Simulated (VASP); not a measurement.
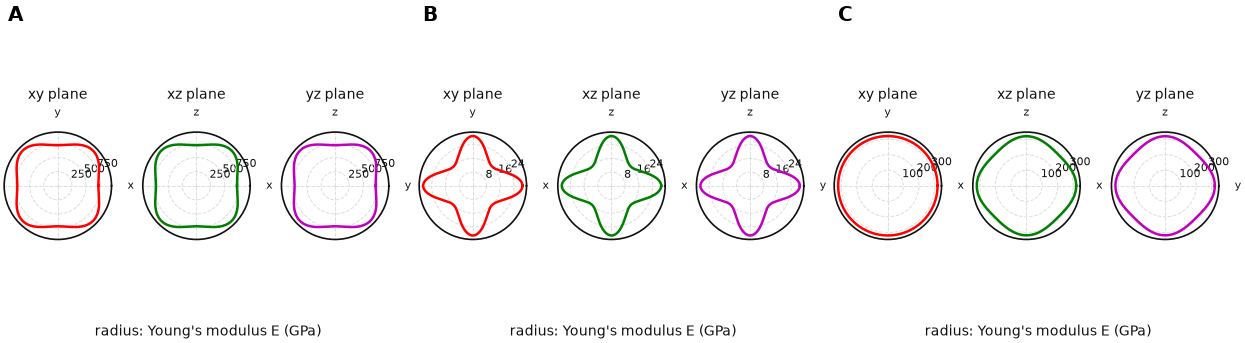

Each panel shows the Young's modulus as a function of direction in the xy, xz and yz planes for one of these solids: AlN, P6_3mc (No. 186), 10.6 Å³/atom; BN, F-43m (No. 216), 6.0 Å³/atom; KBr, Fm-3m (No. 225), 37.8 Å³/atom.

Method: plane-wave DFT, no spin polarisation; elastic constants in Voigt order on the axes of the given cell (VASP 6.6.1). Level: PBE.

### Match the panels to the solids.

A is BN (E along x, y, z: 719, 719, 719 GPa); B is KBr (E along x, y, z: 29, 29, 29 GPa); C is AlN (E along x, y, z: 320, 320, 319 GPa).

Time and hardware: 3 timed runs behind this took 3.3 to 14 min of wall time each, on 1 to 4 MPI ranks of AMD EPYC 9R45 (Zen 5) or Intel Xeon Platinum 8259CL (Skylake/Cascade Lake). Shared hosts.
